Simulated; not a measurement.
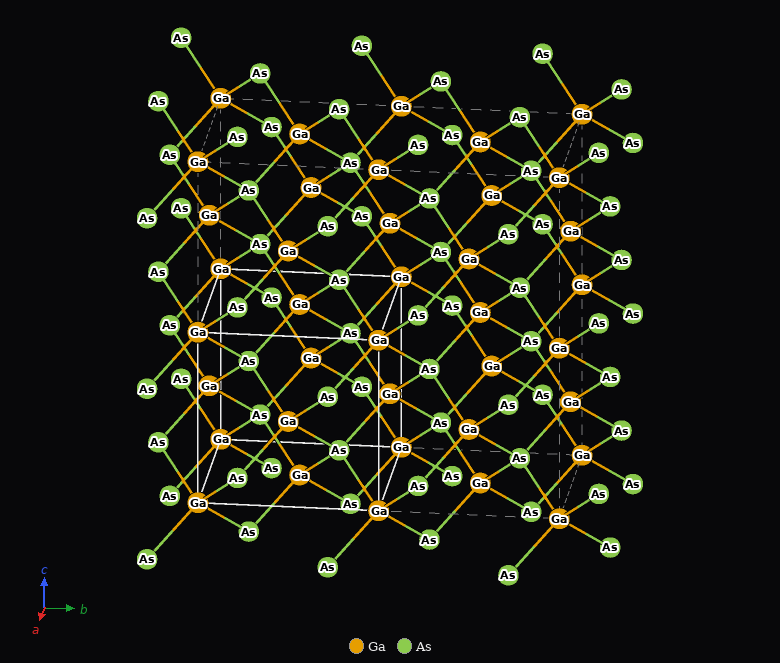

GaAs (space group F-43m, No. 216). Coordinates: a calculation's input that goes back to an entry of the Crystallography Open Database (an earlier step may have relaxed or displaced it).

Bonds are taken as As–Ga below 2.8 Å. Simplification: prune 0- and 1-connected atoms, fold 2-connected ones into links.

> What kind of net remains, and which atoms are its nodes?

A uninodal 4-connected, three-periodic net: Ga and As are 4-connected nodes.

> Which named net is it?

It is the dia net, known from diamond, zinc blende and cristobalite.

> Is the net interpenetrated?

It is a single net, without interpenetration.

> Give the point symbol of each node (shortest cycle at each angle).

Ga and As: 6^6.

Time and hardware: the PBEsol single point behind this (2 atoms in its input) took 1.7 s of wall time on 4 threads (processor not recorded). The program was a development build.
